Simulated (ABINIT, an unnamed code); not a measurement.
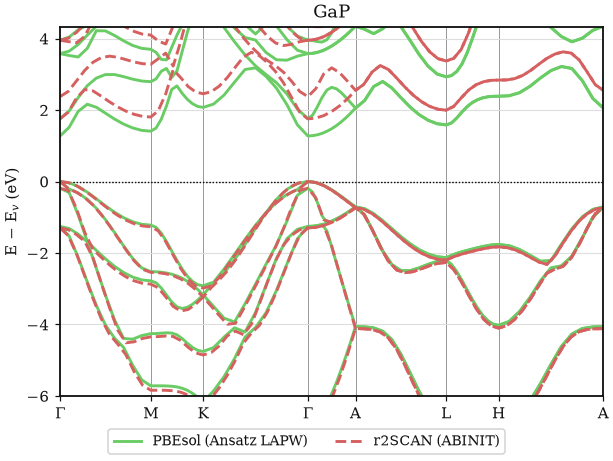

Band structures of wurtzite GaP, space group P6_3mc (No. 186), 4 atoms in the cell (a = 3.842 Å, c = 6.333 Å (hexagonal axes)), by two methods on the same cell. Each is counted from its own valence-band top.

What changes from one method to the other?

PBEsol (unnamed-code LAPW) gives a gap of 1.27 eV along the path and r2SCAN (ABINIT) gives a gap of 1.75 eV along the path.

Settings. PBEsol (unnamed-code LAPW): all-electron LAPW, no spin polarisation, no spin-orbit coupling, 8×8×4 k mesh, Fermi-Dirac smearing of 0.05 eV (unnamed code). r2SCAN (ABINIT): JTH PAW PBE v2.0, no spin polarisation, no spin-orbit coupling, 8×8×4 k mesh, 653 eV cutoff, Fermi-Dirac smearing of 0.05 eV (ABINIT).

Bands are joined in order of energy. The two runs differ in program as well. LDA, GGA and most meta-GGA functionals understate gaps. The usual form of GaP is zincblende. r2SCAN (ABINIT): the PAW data sets were made with another functional.

Wall times with 4 atoms in the input: PBEsol band structure in the unnamed code, 53 s on 2 threads of Intel Xeon at 2.5 GHz (Skylake/Cascade Lake). Each time covers all that its run computed. The hosts were shared with other jobs. The unnamed code was a development build.
